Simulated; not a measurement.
Consider SnO2.

Input file:

```
crystal:
  lattice:
    - [1.604820443, 0.9265435148, 4.3549526392]
    - [-1.604820443, 0.9265435148, 4.3549526392]
    - [0.0, -1.8530870296, 4.3549526392]
  atoms:
    - { symbol: Sn, position: [0.5, 0.5, 0.5] }
    - { symbol: O, position: [0.2412464621, 0.2412464621, 0.2412464621] }
    - { symbol: O, position: [0.7587535379, 0.7587535379, 0.7587535379] }
basis:
  ecutwfc: 500
kpoints:
  mp_grid: { grid: [12, 12, 12] }
hamiltonian:
  xc: r2scan
scf:
  occupations: { method: gaussian, width: 0.05 }
output:
  forces: true
  stress: true
  eigenvalues: true
  write_density: true
  write_potential: true
  elf: true
  volumetric_format: npy
```

Command:

```sh
dft run input.yaml --threads 2 --pin off --max-ram 5120MiB --backend cpu --events-out ev --progress --plain --runs-dir out
```

Below, planes, directions and counts refer to the conventional cell (a = 3.21 Å, b = 3.21 Å, c = 13.06 Å, α = 90.00°, β = 90.00°, γ = 120.00°).

Space group R-3m; a structure from a database of computed crystals, not necessarily the ambient phase.

The calculation used an electronic-structure code, DFT r2SCAN, scalar-relativistic, plane waves, PAW.

Q: What can the converged valence pseudo-density and electron localisation function tell about the bonding?

A: Sn–O (2.09 Å): ρ is about 0.63 e/Å³ halfway; the ELF peaks at about 0.80 in the valence shell of O, 0.6 Å from its nucleus, and is about 0.25 at the midpoint; no localised pair shows between them.

Q: Metal or insulator at this level of theory?

A: It is gapped, with a Kohn–Sham gap of 2.4 eV on the k-point mesh (the band edges may lie off the mesh, which would make the gap smaller).

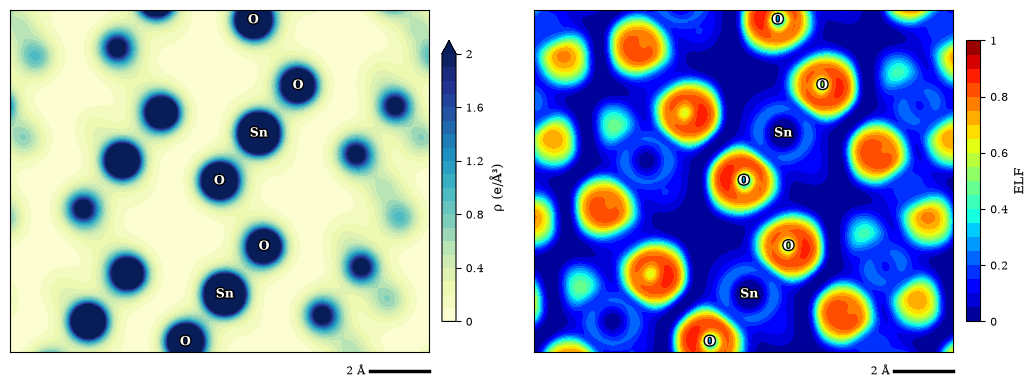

Computed valence pseudo-density and electron localisation function on the (111) plane of the conventional cell, in this order. Atoms just off the plane (Sn, 0.4 Å away and O, 0.3 Å away) can leave unmarked features too.

The density is the valence pseudo-density of a PAW calculation; it isn't the true density close to the nuclei.
